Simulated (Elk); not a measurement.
## Single-point calculation, with input and output: DyAl

DyAl (Pm-3m, 2 atoms in the cell), computed with DFT, LDA (Perdew-Wang), all-electron APW+lo, Dirac cores, scalar-relativistic bands, spin-polarised (Elk 11.2.3 (patched build)).

The structure derives from a Materials Project entry. It belongs to a series of runs on one base structure; here: magnetic structure factors without spin-orbit coupling, Elk.

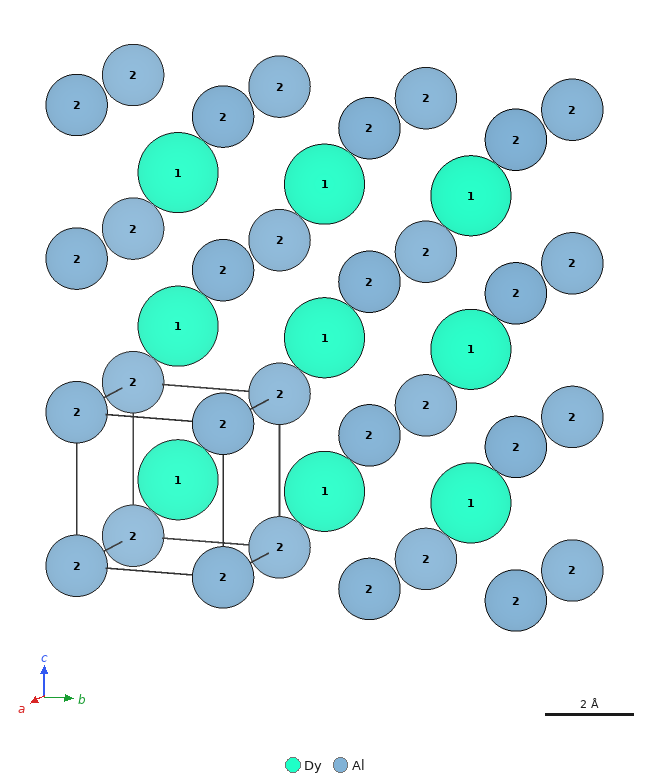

Fig. 1: The structure as given in the input (spheres-only view of the cell of the calculation, repeated 1 × 3 × 3, seen slightly off an axis; atoms are numbered from 1 in the order of the input).

Summary

- outcome: converged
- space group (tolerance 0.01 Å): Pm-3m (221)
- total energy: −12402.431264 hartree
- Fermi energy: 0.245655 hartree
- hardware: 2 threads of AMD EPYC 7571, 32 GiB of memory available, shared host
- wall time: 68 s (CPU time 2.1 min)
- peak memory: 0.1 GiB

Notes

The electronic state found may not be the lowest one. Warnings of the run: core states of species 2 leak from the muffin-tin.

The input (elk.in)
```
tasks
  0
  195
  196

xctype
  3

rgkmax
  7.5

gmaxvr
  14.0

lmaxapw
  9

lmaxo
  7

lmaxi
  2

nrmtscf
  1.5

nempty
  14

epspot
  1e-06

epsengy
  1e-05

maxscl
  160

lradstp
  4

swidth
  0.0018375

hmaxvr
  7.0

reducebf
  0.5

spinpol
  .true.

sppath
  './'

avec
  6.77195337623 0.00000000000 0.00000000000
  0.00000000000 6.77195337623 0.00000000000
  0.00000000000 0.00000000000 6.77195337623

atoms
  2
  'Dy.in'
  1
  0.500000000000 0.500000000000 0.500000000000   0.00000 0.00000 -0.50000
  'Al.in'
  1
  0.000000000000 0.000000000000 0.000000000000   0.00000 0.00000 0.00000

ngridk
  9 9 9
```

Launch command:
```bash
OMP_NUM_THREADS=2 elk
```

Standard output
```
┌─────────────────────────────────┐
│ Elk code version 11.2.3 started │
└─────────────────────────────────┘

┌──────────────────┐
│ Current task : 0 │
└──────────────────┘

Info(findsymcrys): atomic basis shift (lattice) :
  0.5000000000      0.5000000000      0.5000000000
See GEOMETRY.OUT for new atomic positions

Warning(gndstate): core states of species 2 leak from the muffin-tin :   0.4986046422E-03

┌────────────────────┐
│ Current task : 195 │
└────────────────────┘

Info(sfacrho): density structure factors written to SFACRHO.OUT

 Energy window :   -1100000.000       1100000.000

┌────────────────────┐
│ Current task : 196 │
└────────────────────┘

Info(sfacmag): magnetic structure factors written to SFACMAG_j.OUT
 for magnetic components j =  1
 (this corresponds to the z-component of the magnetisation)

 Energy window :   -1100000.000       1100000.000

┌──────────────────┐
│ Elk code stopped │
└──────────────────┘
```

INFO.OUT (set-up, first and last loops)
```
┌─────────────────────────┐
│ Elk code version 11.2.3 │
└─────────────────────────┘

All units are atomic (Hartree, Bohr, etc.)

┌─────────────────────────────────────────────────┐
│ Ground-state run starting from atomic densities │
└─────────────────────────────────────────────────┘

Lattice vectors :
   6.771953376       0.000000000       0.000000000
   0.000000000       6.771953376       0.000000000
   0.000000000       0.000000000       6.771953376

Reciprocal lattice vectors :
  0.9278246553       0.000000000       0.000000000
   0.000000000      0.9278246553       0.000000000
   0.000000000       0.000000000      0.9278246553

Unit cell volume      :    310.5573972
Brillouin zone volume :   0.7987258255

Muffin-tin inner radius fraction :   0.1000000000E-01

Nuclei treated as point charges

Species : 1 (Dy)
 parameters loaded from : Dy.in
 name : dysprosium
 nuclear charge    :   -66.00000000
 electronic charge :    66.00000000
 atomic mass :    296219.3790
 muffin-tin radius :    2.800000000
 number of radial points in muffin-tin :   1049
 inner part over the whole radius :   0.9660053743E-02
 number on inner part of muffin-tin    :    757
 approximate nuclear radius :   0.9703601728E-04
 number of mesh points to nuclear radius :    403
 atomic positions (lattice), magnetic fields (Cartesian) :
  1 :   0.00000000  0.00000000  0.00000000    0.00000000  0.00000000 -0.50000000

Species : 2 (Al)
 parameters loaded from : Al.in
 name : aluminium
 nuclear charge    :   -13.00000000
 electronic charge :    13.00000000
 atomic mass :    49184.33496
 muffin-tin radius :    2.200000000
 number of radial points in muffin-tin :    597
 inner part over the whole radius :   0.9988253821E-02
 number on inner part of muffin-tin    :    421
 approximate nuclear radius :   0.5839653600E-04
 number of mesh points to nuclear radius :    194
 atomic positions (lattice), magnetic fields (Cartesian) :
  1 :   0.50000000  0.50000000  0.50000000    0.00000000  0.00000000  0.00000000

Total number of atoms per unit cell :    2
Total muffin-tin volume :    136.5545607
 ratio of muffin-tin to unit cell volume :   0.4397079635

Spin treatment :
 spin-polarised
 global magnetic field (Cartesian) :    0.000000000       0.000000000       0.000000000
 collinear magnetisation in z-direction

Number of Bravais lattice symmetries :   48
Number of crystal symmetries         :   48
Crystal has inversion symmetry
Real symmetric eigensolver will be used

k-point grid :      9     9     9
k-point offset :    0.000000000       0.000000000       0.000000000
k-point set is reduced with full crystal symmetry group
Total number of k-points :       35

Muffin-tin radius times maximum |G+k| :    7.500000000
 using average radius
Maximum |G+k| for APW functions       :    3.000000000
Maximum (1/2)|G+k|²                   :    4.500000000
Maximum |G| for potential and density :    14.00000000
Constant for pseudocharge density :   10
 order of it for each species :   17  17
 order of it for pair densities of each species (exact exchange by exxq0 0: 18) :   14   8
Radial integration step length :    4

G-vector grid sizes :     32    32    32
Number of G-vectors :    14363

Maximum angular momentum used for
 APW functions            :    9
 outer part of muffin-tin :    7
 inner part of muffin-tin :    2

Total nuclear charge    :   -79.00000000
Total core charge       :    50.00000000
Total valence charge    :    29.00000000
Total excess charge     :    0.000000000
Total electronic charge :    79.00000000

Effective Wigner radius, rₛ :   0.9790586886

Number of empty states         :     28
Total number of valence states :     86
Total number of core states    :     50

Third-order local-orbitals added for an l without core states : T
Total number of local-orbitals :     54

Exchange-correlation functional :      3     0     0
 Perdew-Wang/Ceperley-Alder, Phys. Rev. B 45, 13244 (1992)
 gradient requirement :    0
 local density approximation (LDA)

Smearing type :    3
 Fermi-Dirac
Smearing width :   0.1837500000E-02
Effective electronic temperature (K) :    580.2366081

Mixing type :    3
 Broyden mixing, J. Phys. A: Math. Gen. 17, L317 (1984)

Kohn-Sham potential initialised from atomic data

┌──────────────────────────────┐
│ Self-consistent loop started │
└──────────────────────────────┘

┌─────────────────┐
│ Loop number : 1 │
└─────────────────┘

Energies :
 Fermi                       :     0.23766758456698
 sum of occupied eigenvalues :     -7594.8915944812
 electron kinetic            :      13515.175261380
 core electron kinetic       :      13233.562085264
 Coulomb                     :     -25644.054664226
 Coulomb potential           :     -20911.620147501
 nuclear-nuclear             :     -1049.5415746138
 electron-nuclear            :     -28295.651412462
 Hartree                     :      3701.1383228503
 Madelung                    :     -15188.244590476
 xc potential                :     -197.86289799218
 xc effective B-field        :    -0.62700808302407
 external B-field            :      0.0000000000000
 exchange                    :     -262.65448857505
 correlation                 :     -7.4887277844977
 electron entropic           :    -0.73402401406479E-03
 total energy                :     -12399.023353230
 (external B-field energy excluded from total)

Charges :
 core                        :    50.00000000
 valence                     :    29.00000000
 interstitial                :    4.871744530
 muffin-tins (core leakage)
  species : 1 (Dy)
   atom 1                    :    62.45248762     (  0.5101079559E-05)
  species : 2 (Al)
   atom 1                    :    11.67576785     (  0.5191513349E-03)
 total in muffin-tins        :    74.12825547
 total calculated charge     :    78.99947346
 total charge                :    79.00000000
 error                       :   0.5265380205E-03

Moments :
 interstitial                :   0.2695971852
 muffin-tins
  species : 1 (Dy)
   atom 1                    :    7.093944554
  species : 2 (Al)
   atom 1                    :  -0.4969071439E-02
 total in muffin-tins        :    7.088975482
 total moment                :    7.358572668

┌─────────────────┐
│ Loop number : 2 │
└─────────────────┘

Energies :
 Fermi                       :     0.23652371376133
 sum of occupied eigenvalues :     -7596.3069595052
 electron kinetic            :      13519.189809477
 core electron kinetic       :      13234.745286661
 Coulomb                     :     -25647.443141702
 Coulomb potential           :     -20908.067011375
 nuclear-nuclear             :     -1049.5415746138
 electron-nuclear            :     -28305.971150777
 Hartree                     :      3708.0695836888
 Madelung                    :     -15193.409636014
 xc potential                :     -206.83480759112
 xc effective B-field        :    -0.64133190553452
 external B-field            :      0.0000000000000
 exchange                    :     -262.84692972915
 correlation                 :     -7.4924927381620
 electron entropic           :    -0.72340982249582E-03
 total energy                :     -12398.593478102
 (external B-field energy excluded from total)

Charges :
 core                        :    50.00000000
 valence                     :    29.00000000
 interstitial                :    4.820359685
 muffin-tins (core leakage)
  species : 1 (Dy)
   atom 1                    :    62.53190559     (  0.4944507424E-05)
  species : 2 (Al)
   atom 1                    :    11.64773472     (  0.5194856249E-03)
 total in muffin-tins        :    74.17964031
 total calculated charge     :    78.99945163
 total charge                :    79.00000000
 error                       :   0.5483703911E-03

Moments :
 interstitial                :   0.2628786803
 muffin-tins
  species : 1 (Dy)
   atom 1                    :    7.156847071
  species : 2 (Al)
   atom 1                    :  -0.2927877099E-02
 total in muffin-tins        :    7.153919194
 total moment                :    7.416797874

RMS change in Kohn-Sham potential (target) :    1.671392899     (  0.1000000000E-05)
Absolute change in total energy (target)   :   0.4298751278     (  0.1000000000E-04)

[... loops left out ...]

┌──────────────────┐
│ Loop number : 22 │
└──────────────────┘

Energies :
 Fermi                       :     0.24565495350945
 sum of occupied eigenvalues :     -7601.0008364830
 electron kinetic            :      13578.458147069
 core electron kinetic       :      13236.000946352
 Coulomb                     :     -25706.600320783
 Coulomb potential           :     -20815.581945731
 nuclear-nuclear             :     -1049.5415746138
 electron-nuclear            :     -28516.689528100
 Hartree                     :      3859.6307819303
 Madelung                    :     -15298.809347918
 xc potential                :     -363.57599006071
 xc effective B-field        :    -0.30104947448672
 external B-field            :      0.0000000000000
 exchange                    :     -266.66901212589
 correlation                 :     -7.6156650803129
 electron entropic           :    -0.43802206211929E-02
 total energy                :     -12402.431231141
 (external B-field energy excluded from total)

Charges :
 core                        :    50.00000000
 valence                     :    29.00000000
 interstitial                :    3.519233514
 muffin-tins (core leakage)
  species : 1 (Dy)
   atom 1                    :    64.27302903     (  0.3872103143E-05)
  species : 2 (Al)
   atom 1                    :    11.20773746     (  0.4986046460E-03)
 total in muffin-tins        :    75.48076649
 total calculated charge     :    78.99955877
 total charge                :    79.00000000
 error                       :   0.4412287265E-03

Moments :
 interstitial                :   0.2080780267E-01
 muffin-tins
  species : 1 (Dy)
   atom 1                    :    4.682664010
  species : 2 (Al)
   atom 1                    :  -0.2206858122E-01
 total in muffin-tins        :    4.660595429
 total moment                :    4.681403232

RMS change in Kohn-Sham potential (target) :   0.9458122667E-06 (  0.1000000000E-05)
Absolute change in total energy (target)   :   0.8150958820E-05 (  0.1000000000E-04)

Convergence targets achieved

┌──────────────────┐
│ Loop number : 23 │
└──────────────────┘

Energies :
 Fermi                       :     0.24565506991144
 sum of occupied eigenvalues :     -7601.0008986650
 electron kinetic            :      13578.458117912
 core electron kinetic       :      13236.000910584
 Coulomb                     :     -25706.600323924
 Coulomb potential           :     -20815.581943283
 nuclear-nuclear             :     -1049.5415746138
 electron-nuclear            :     -28516.689536498
 Hartree                     :      3859.6307871873
 Madelung                    :     -15298.809352283
 xc potential                :     -363.57602261134
 xc effective B-field        :    -0.30105054972875
 external B-field            :      0.0000000000000
 exchange                    :     -266.66901290708
 correlation                 :     -7.6156650299629
 electron entropic           :    -0.43801993722452E-02
 total energy                :     -12402.431264149
 (external B-field energy excluded from total)

Charges :
 core                        :    50.00000000
 valence                     :    29.00000000
 interstitial                :    3.519233907
 muffin-tins (core leakage)
  species : 1 (Dy)
   atom 1                    :    64.27302871     (  0.3872097537E-05)
  species : 2 (Al)
   atom 1                    :    11.20773739     (  0.4986046422E-03)
 total in muffin-tins        :    75.48076609
 total calculated charge     :    78.99955877
 total charge                :    79.00000000
 error                       :   0.4412301554E-03

Moments :
 interstitial                :   0.2080403381E-01
 muffin-tins
  species : 1 (Dy)
   atom 1                    :    4.682669322
  species : 2 (Al)
   atom 1                    :  -0.2207007676E-01
 total in muffin-tins        :    4.660599245
 total moment                :    4.681403279

┌──────────────────────────────┐
│ Self-consistent loop stopped │
└──────────────────────────────┘

Warning : core states of species 2 leak from the muffin-tin :   0.4986046422E-03

Wrote STATE.OUT
```

File EVALCORE.OUT
```
Species :    1 (Dy), atom :    1
 n =  1, l =  0, k =  1 :   -1967.772419
 n =  2, l =  0, k =  1 :   -327.3147875
 n =  2, l =  1, k =  1 :   -311.3792339
 n =  2, l =  1, k =  2 :   -282.0050154
 n =  3, l =  0, k =  1 :   -72.63370860
 n =  3, l =  1, k =  1 :   -65.67074001
 n =  3, l =  1, k =  2 :   -59.57331161
 n =  3, l =  2, k =  2 :   -47.56796281
 n =  3, l =  2, k =  3 :   -46.23542200
 n =  4, l =  0, k =  1 :   -14.12010513
 n =  4, l =  1, k =  1 :   -11.37372891
 n =  4, l =  1, k =  2 :   -10.00065643
 n =  4, l =  2, k =  2 :   -5.469766743
 n =  4, l =  2, k =  3 :   -5.220530151

Species :    2 (Al), atom :    1
 n =  1, l =  0, k =  1 :   -54.82505637
 n =  2, l =  0, k =  1 :   -3.502518757
```

File LINENGY.OUT
```
Species : 1 (Dy), atom : 1
 APW functions :
  l = 0, energy derivative = 0 :   0.1500000000
  l = 1, energy derivative = 0 :   0.1500000000
  l = 2, energy derivative = 0 :   0.1500000000
  l = 3, energy derivative = 0 :   0.1500000000
  l = 4, energy derivative = 0 :   0.1500000000
  l = 5, energy derivative = 0 :   0.1500000000
  l = 6, energy derivative = 0 :   0.1500000000
  l = 7, energy derivative = 0 :   0.1500000000
  l = 8, energy derivative = 0 :   0.1500000000
  l = 9, energy derivative = 0 :   0.1500000000
 local-orbital functions :
  l.o. = 1, l = 0, energy derivative = 0 :   0.1500000000
  l.o. = 1, l = 0, energy derivative = 1 :   0.1500000000
  l.o. = 2, l = 1, energy derivative = 0 :   0.1500000000
  l.o. = 2, l = 1, energy derivative = 1 :   0.1500000000
  l.o. = 3, l = 2, energy derivative = 0 :   0.1500000000
  l.o. = 3, l = 2, energy derivative = 1 :   0.1500000000
  l.o. = 4, l = 3, energy derivative = 0 :   0.1500000000
  l.o. = 4, l = 3, energy derivative = 1 :   0.1500000000
  l.o. = 5, l = 3, energy derivative = 0 :   0.1500000000
  l.o. = 5, l = 3, energy derivative = 0 :   0.1914663733
  l.o. = 6, l = 0, energy derivative = 0 :   0.1500000000
  l.o. = 6, l = 0, energy derivative = 0 :   -1.436432647
  l.o. = 7, l = 1, energy derivative = 0 :   0.1500000000
  l.o. = 7, l = 1, energy derivative = 0 :  -0.5483200233
  l.o. = 8, l = 3, energy derivative = 0 :   0.1500000000
  l.o. = 8, l = 3, energy derivative = 1 :   0.1500000000
  l.o. = 8, l = 3, energy derivative = 2 :   0.1500000000

Species : 2 (Al), atom : 1
 APW functions :
  l = 0, energy derivative = 0 :   0.1500000000
  l = 1, energy derivative = 0 :   0.1500000000
  l = 2, energy derivative = 0 :   0.1500000000
  l = 3, energy derivative = 0 :   0.1500000000
  l = 4, energy derivative = 0 :   0.1500000000
  l = 5, energy derivative = 0 :   0.1500000000
  l = 6, energy derivative = 0 :   0.1500000000
  l = 7, energy derivative = 0 :   0.1500000000
  l = 8, energy derivative = 0 :   0.1500000000
  l = 9, energy derivative = 0 :   0.1500000000
 local-orbital functions :
  l.o. = 1, l = 0, energy derivative = 0 :   0.1500000000
  l.o. = 1, l = 0, energy derivative = 1 :   0.1500000000
  l.o. = 2, l = 1, energy derivative = 0 :   0.1500000000
  l.o. = 2, l = 1, energy derivative = 1 :   0.1500000000
  l.o. = 3, l = 1, energy derivative = 0 :   0.1500000000
  l.o. = 3, l = 1, energy derivative = 0 :   -2.113420331
  l.o. = 4, l = 2, energy derivative = 0 :   0.3000000000
  l.o. = 4, l = 2, energy derivative = 1 :   0.3000000000
  l.o. = 5, l = 1, energy derivative = 0 :   0.1500000000
  l.o. = 5, l = 1, energy derivative = 1 :   0.1500000000
  l.o. = 5, l = 1, energy derivative = 2 :   0.1500000000
  l.o. = 6, l = 2, energy derivative = 0 :   0.3000000000
  l.o. = 6, l = 2, energy derivative = 1 :   0.3000000000
  l.o. = 6, l = 2, energy derivative = 2 :   0.3000000000
```

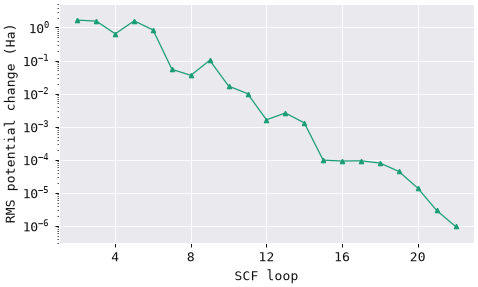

Fig. 2: Convergence of the self-consistent field: RMS potential change against the SCF loop. The residual falls unevenly and jumps up by a factor of two or more 2 times on the way down.
